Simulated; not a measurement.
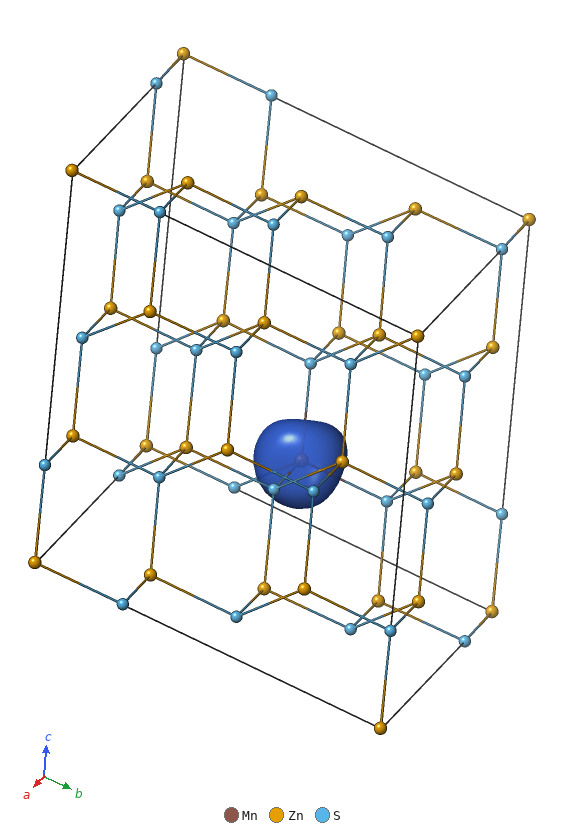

*MnZn$_{15}$S$_{16}$ (cell charge +1, with a compensating background) (cell with a defect). Isosurfaces of the spin density (up minus down) at +0.08 (blue) and −0.08 e/Å³ (red), seen slightly off an axis. Sticks mark near contacts.*

Spin-polarised.

All numbers below come from DFT PBE, scalar-relativistic, plane waves, PAW.

The density is the valence pseudo-density of a PAW calculation; it isn't the true density close to the nuclei.

Question: Describe the spin distribution.

Answer: The spin density sits on Mn: +3.5 μB in one cell of 32 atoms: a single local moment. The cell of the calculation (32 atoms) carries 4.0 μB of net spin moment. Only one sign reaches the isovalue.

Timing: a run of the PBE relaxation behind this (32 atoms in its input) took 2.9 min of wall time on 4 threads of Arm Neoverse V1, with a peak memory of 2.4 GiB. The host was shared, and the program was a development build.
